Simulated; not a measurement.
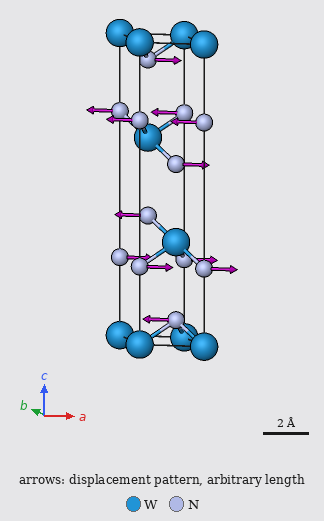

Normal modes of crystalline WN2, space group R-3m (No. 166), at the zone centre. The optical levels lie at 327i (×2), 477, 630 (×2), 686 cm⁻¹. One mode is drawn. The purple arrows give the relative displacements of the atoms. A ball-and-stick model of the conventional cell (3 times the calculation's cell), seen slightly off an axis. Lengths and directions refer to the drawn axes.

Level of theory: DFT PBEsol+D3(BJ), scalar-relativistic, plane waves, PAW. Settings: plane-wave cutoff 420 eV; k-point mesh 12 × 12 × 12; occupations gaussian; smearing width 0.01 eV; no spin polarisation.

Frequencies are those without the non-analytic (LO–TO) term.

> To which level does it belong?

The level at 630 cm⁻¹. This is the E_g mode (doubly degenerate; one member of the set is drawn), optical level 3 of 4, counted from below (1 lower level is imaginary, so the structure is unstable), Raman-active by symmetry. The W atoms stay at rest; atoms of one kind move against one another, with no net shift of their sublattice.

Timing: the PBEsol+D3(BJ) phonon run behind this took 1.8 min on one thread of Intel Xeon Platinum 8488C (Sapphire Rapids), with a peak memory of 1.1 GiB. The command was `dft run input.yaml --threads 1 --pin off --max-ram 3072MiB --backend cpu --events-out ev --progress --plain --runs-dir out`. The host was shared, and the program was a development build.
